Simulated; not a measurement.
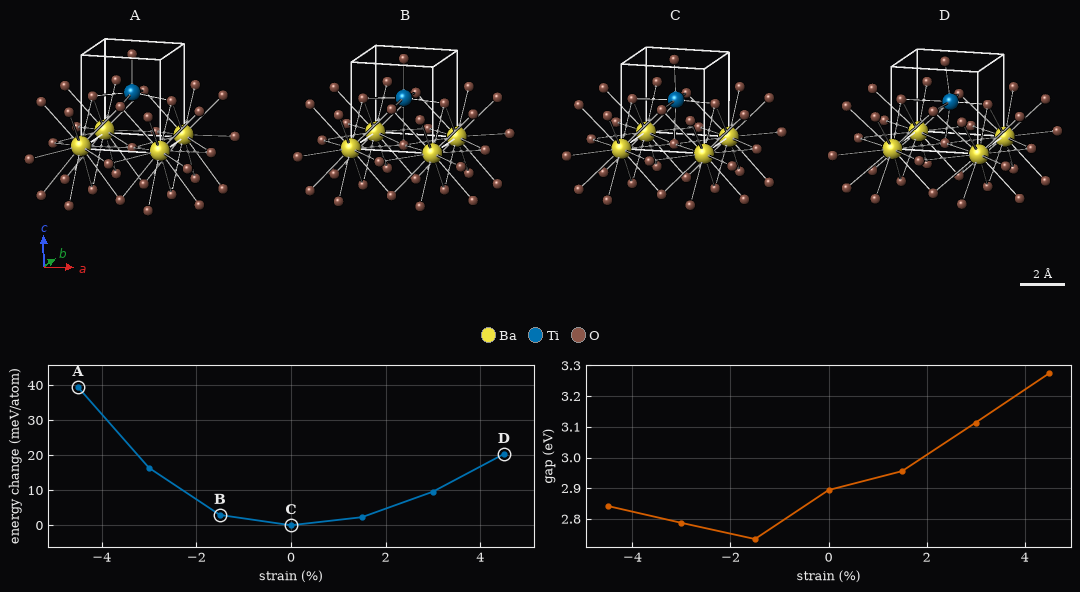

Members of a series of calculations on crystalline BaTiO3 (set up in R3m), marked on the first curve. The picture is a ball-and-stick view of the cell of the calculation, seen slightly off an axis.

All numbers below come from an electronic-structure code, DFT r2SCAN+U, scalar-relativistic, plane waves, PAW. Settings: plane-wave cutoff 500 eV; k-point mesh 6 × 6 × 6; occupations gaussian; smearing width 0.02 eV; U Ti 4.0 eV; no spin polarisation.

Q: Which kind of strain is it, and how does the structure respond?

A: Biaxial strain in the a–b plane, c and atoms relaxed. A (strain −4.5 %): energy change 39.4 meV/atom, volume 13.06 Å³ per atom, gap 2.84 eV. B (strain −1.5 %): energy change 2.9 meV/atom, volume 12.84 Å³ per atom, gap 2.73 eV. C (strain 0.0 %): energy change 0.0 meV/atom, volume 12.94 Å³ per atom, gap 2.89 eV. D (strain 4.5 %): energy change 20.3 meV/atom, volume 13.69 Å³ per atom, gap 3.27 eV. The rest compares A with D. Cell: a = b 3.834 → 4.195 Å (+9.4 %), c 4.444 → 3.889 Å (−12.5 %). Volume +4.8 %. Near-neighbour distances before and after: O–Ti 2.631 → 1.965 Å, Ba–O 2.734 → 2.778 to 3.159 Å, O–Ti 1.939 → 1.855 to 2.350 Å. New contacts form: O–Ti (2.63 → 1.97 Å).

Wall time of the runs with 5 atoms in the input, where recorded: r2SCAN+U single point, 19 s on one thread of Arm Neoverse V2; r2SCAN+U cell relaxation (6 runs), 85 s to 2.3 min each on one thread of Intel Xeon 6975P-C (Granite Rapids). Each time covers all that its run computed. The hosts were shared with other jobs. The program was a development build.
